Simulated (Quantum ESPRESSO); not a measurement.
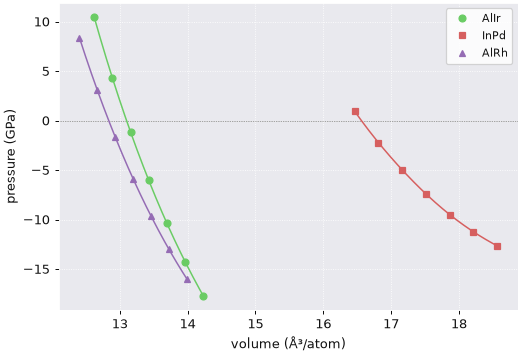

The picture above shows the pressure against volume, with one curve for each compound, for AlIr, AlRh and InPd (all in space group Pm-3m (No. 221)).

How it was computed, with Quantum ESPRESSO 7.5: plane-wave DFT, no spin polarisation; energies at scaled volumes of the given cell, shape and fractions fixed, counted from the fit's minimum, third-order Birch-Murnaghan fit. Level: LDA.

```json
{"setting": "occupations", "value": "Fermi–Dirac"}
{"setting": "smearing width", "value": "0.05 eV"}
{"setting": "potentials", "value": "GBRV 1.5 LDA"}
```

Settings that differ: AlIr: density cutoff 4900 eV, wave cutoff 612 eV, k mesh 9×9×9; InPd: density cutoff 6100 eV, wave cutoff 762 eV, k mesh 8×8×8; AlRh: density cutoff 4900 eV, wave cutoff 612 eV, k mesh 9×9×9.

Question: Order the curves by fitted equilibrium volume, smallest first.

Answer: AlRh 12.840, AlIr 13.105, InPd 16.591 Å³/atom.

Question: Order the curves by fitted bulk modulus, smallest first.

Answer: InPd 156.6, AlRh 225.9, AlIr 258.7 GPa.

Run times: 3 timed runs behind this (LDA equation of state; inputs of 2 atoms) took 38 to 65 s of wall time each, on 2 MPI ranks of various Arm Neoverse and Intel Xeon processors. Launch command: `OMP_NUM_THREADS=1 mpirun -n 2 pw.x -nk 2 -in pw.in > pw.out`. The hosts were shared, so the times are rough.
